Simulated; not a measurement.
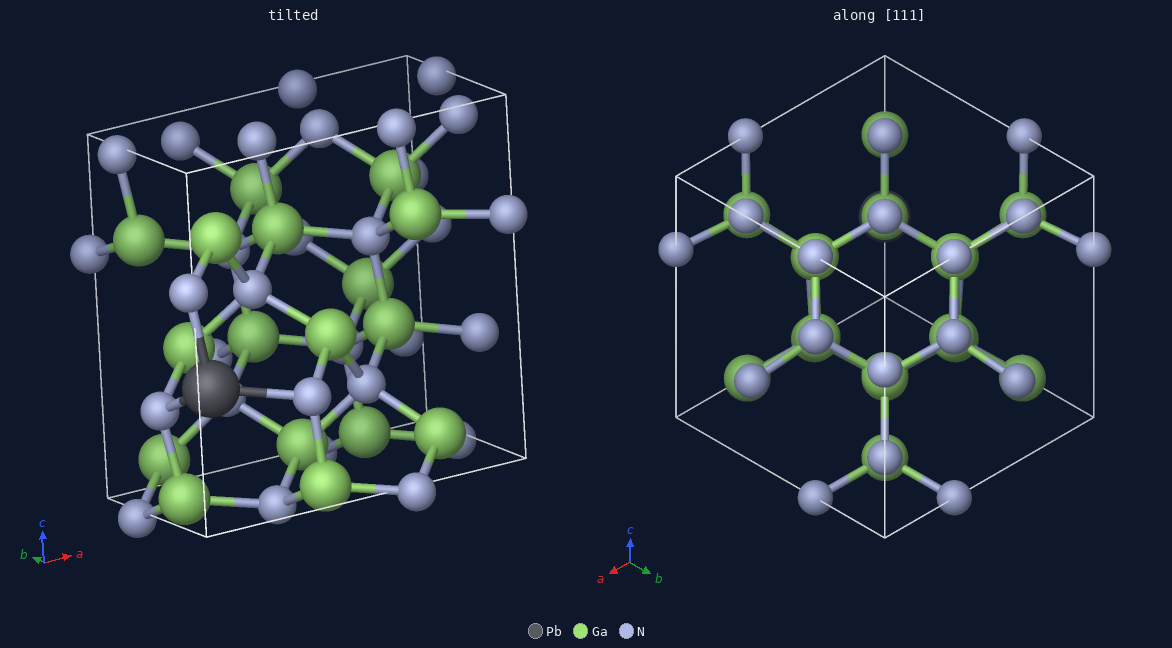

A ball-and-stick picture of a crystal structure, seen slightly off an axis and along [111]. Lines trace the edges of the simulation cell. Cell: a = 7.568 Å, b = 7.568 Å, c = 7.568 Å, α = 78.22°, β = 78.22°, γ = 78.22°.

Notes on the structure:

- Chemical formula Ga$_{17}$PbN$_{18}$.
- The atoms follow space group R3m (No. 160); the Bravais lattice is rhombohedral (trigonal R).
- Counting shared atoms by their share gives 17 Ga, 1 Pb, 18 N, or 36 atoms.
- Each Pb atom is coordinated by four N in a tetrahedral arrangement at about 2.1 Å. Ga bonds to four N in a tetrahedral arrangement at about 1.9 to 2.0 Å.
- Within bonding distance, the neighbour counts come to N 4.
- The bonds build a three-dimensional framework.

The structure comes from a structure listed in the Materials Project, repeated into a supercell with a point defect put in. The atoms were relaxed in a fixed cell with the program, DFT PBEsol, scalar-relativistic, plane waves, PAW.

Time and hardware: the PBEsol relaxation behind this (36 atoms in its input) took 18 s of wall time on 8 threads of AMD EPYC 9B14 (Zen 4), with a peak memory of 1.3 GiB. The host was shared, and the program was a development build.
